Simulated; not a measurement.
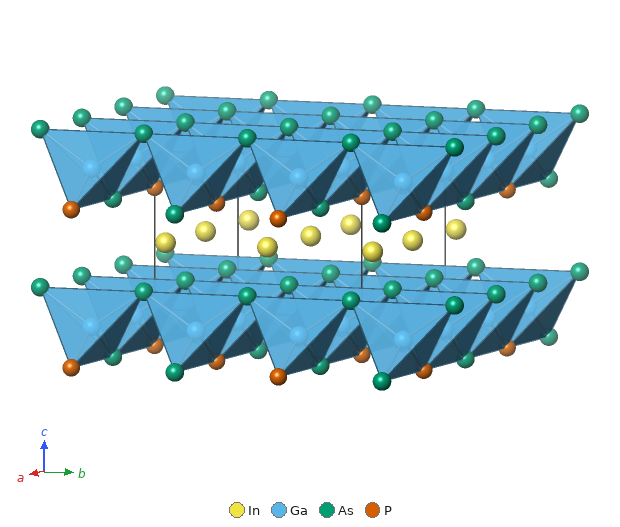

Polyhedra are drawn about Ga (bonds: As–Ga below 2.8 Å and Ga–P below 2.7 Å); other atoms are plain spheres.

In₂Ga₂As₃P (space group Cmm2, No. 35). Coordinates: coordinates from a relaxation with DFT PBEsol, scalar-relativistic, plane waves, PAW.

**What figure surrounds each Ga atom, and what does it share with the other drawn polyhedra?**

Ga: GaPAs3 tetrahedron, sharing corners with four neighbours.

**How do these polyhedra hang together as a whole?**

They form layers of corner-sharing tetrahedra parallel to (001). Their corner atoms also have In as close neighbours (those links are not drawn).

**How far apart are the centres of linked polyhedra?**

Centre to centre across a shared corner: 4.02 to 4.18 Å.

Run time: the PBEsol cell relaxation behind this (8 atoms in its input) took 8 min of wall time on one thread of Arm Neoverse V1, with a peak memory of 0.74 GiB. The host was shared with other jobs. The program was a development build.
